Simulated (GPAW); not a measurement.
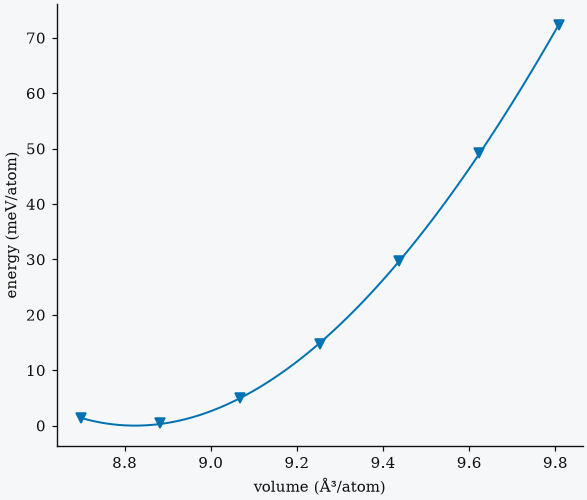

The picture above shows the energy against volume.

Calculation (GPAW 26.7.0): PAW DFT in plane waves, on a grid or in atomic orbitals, collinear spins; energies at scaled volumes of the given cell, shape and fractions fixed, counted from the fit's minimum, third-order Birch-Murnaghan fit. Level: LDA, collinear spin.

For which of these solids was it computed?
A. MnO₂, P4_2/mnm (No. 136)
B. FeAs₂, Pnnm (No. 58)
C. AlNi, Cmmm (No. 65)

Answer. A, MnO₂: energy from 0.45 meV/atom to 72.34 meV/atom, V0 8.824 Å³/atom, B0 245 GPa. The others give: AlNi, energy from 0.11 meV/atom to 42.62 meV/atom, V0 11.46 Å³/atom, B0 187 GPa; FeAs₂, energy from 0.18 meV/atom to 93.70 meV/atom, V0 14.4 Å³/atom, B0 174 GPa.

For AlNi, limits of the calculation: coarse k mesh; nickel data set pressure off other codes; the atomic fractions, and in a volume scan the shape, are frozen while scaling, which makes layered, chain and framework solids too stiff.

For FeAs₂, limits of the calculation: the atomic fractions, and in a volume scan the shape, are frozen while scaling, which makes layered, chain and framework solids too stiff.

For MnO₂, limits of the calculation: the atomic fractions, and in a volume scan the shape, are frozen while scaling, which makes layered, chain and framework solids too stiff.

Timing: 3 timed runs behind this (LDA equation of state; inputs of 2 to 6 atoms) took 6.8 to 21 min of wall time each, on one thread of various AMD EPYC, Arm Neoverse and Intel Xeon processors. The hosts were shared with other jobs.
